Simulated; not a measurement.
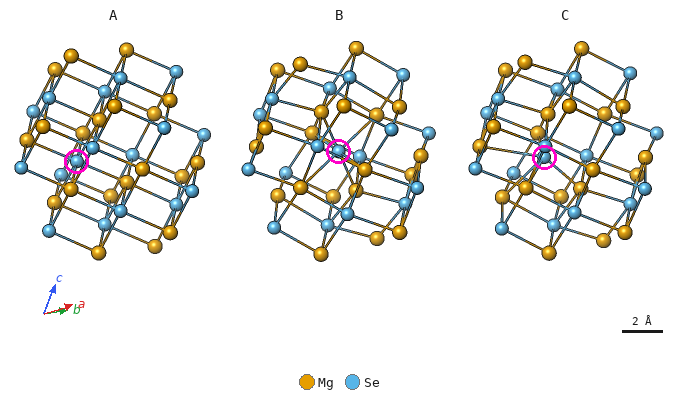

3 geometries from a converged minimum-energy path of a defect cell of composition Mg₈Se₇ with a Se vacancy (15 atoms in the cell), shuffled. A ball-and-stick model of the atoms within 5.5 Å of the middle of the path, seen from a free direction. The moving atom is ringed, with any periodic copies. Bonds to atoms that aren't drawn are left out.

Level of theory: DFT PBE, scalar-relativistic, plane waves, PAW. Run with plane-wave cutoff 420 eV; k-point mesh 4 × 4 × 4; Gaussian smearing 0.05 eV; 3 movable images; climbing image; force threshold 0.05 eV/Å; iteration limit 60.

Which of them lies highest in energy?

Answer. B. In order along the path, whose images run from 0 to 4: B (image 2, +1.93 eV), C (image 3, +0.46 eV), A (image 4, 0.00 eV). It is a vacancy jump: a nearby atom moves into the empty site and leaves its own site empty. A Se atom travels furthest, 3.90 Å from end to end, along −a, on a straight line. At the highest image its nearest neighbour (Mg) is 2.42 Å away, against 2.75 Å at the start, and the surrounding atoms stand up to 0.50 Å off the mean of their end positions.

Limits of the set-up: the periodic images lie only 7.8 Å apart, so the values are limited by the cell's size.

The run took 33 min on 4 threads of AMD EPYC (Zen 3) (shared host), peak memory 4 GiB.
